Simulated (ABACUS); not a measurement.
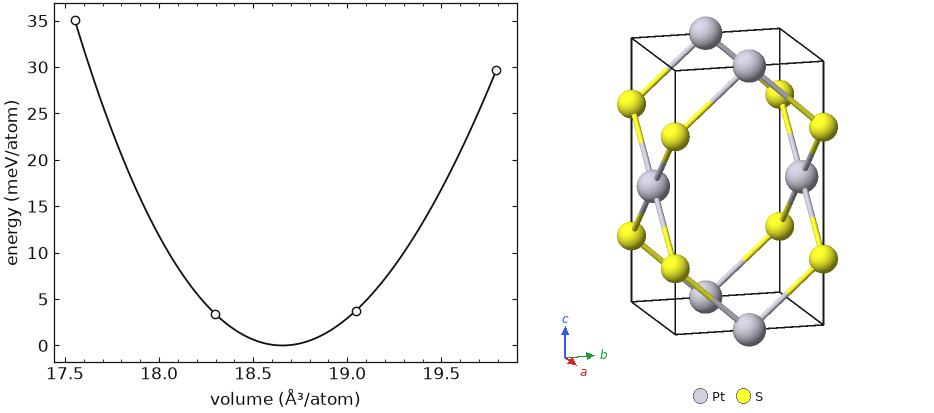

The figure shows the energy against volume for PtS, space group P4_2/mmc (No. 131). The conventional cell is drawn beside the plot.

Structure:
```xyz
4
Lattice="3.4945 0.0000 0.0000 0.0000 3.4945 0.0000 0.0000 0.0000 6.1163" Properties=species:S:1:pos:R:3 pbc="T T T"
Pt    0.0000    1.7472    0.0000
Pt    1.7472    0.0000    3.0581
S     0.0000    0.0000    1.5291
S     0.0000    0.0000    4.5872
```

Computed with ABACUS 3.10.1: DFT in plane waves or numerical atomic orbitals with pseudopotentials, no spin polarisation; energies at scaled volumes of the given cell, shape and fractions fixed, counted from the fit's minimum, third-order Birch-Murnaghan fit. Level: r2SCAN.

| setting | value |
| --- | --- |
| k mesh | 5×5×3 |
| occupations | Fermi–Dirac |
| smearing width | 0.05 eV |
| potentials | SG15 ONCV 1.2 PBE |
| wave cutoff | 1320 eV |
| density cutoff | 5279 eV |
| program settings | basis pw |

From this curve and the settings, what does the calculation give for the pressure at the same points?

The pressure falls from 10.83 GPa at volume 17.55 Å³/atom to −7.88 GPa at 19.79 Å³/atom, and changes sign near 18.67 Å³/atom.

| volume (Å³/atom) | pressure (GPa) |
| --- | --- |
| 17.55 | 10.83 |
| 18.30 | 3.05 |
| 19.05 | −3.07 |
| 19.79 | −7.88 |

Keep in mind: spin-orbit coupling left out, heavy elements; the atomic fractions, and in a volume scan the shape, are frozen while scaling, which makes layered, chain and framework solids too stiff.

Time and hardware: 5 timed runs behind this (r2SCAN equation of state; inputs of 4 atoms) took 33 s to 2.4 min of wall time each (median 38 s), on 4 MPI ranks of AMD EPYC 7R43 (Zen 3). Launch command: `OMP_NUM_THREADS=1 mpirun -np 4 abacus > log`. The hosts were shared with other jobs, which can slow a run.
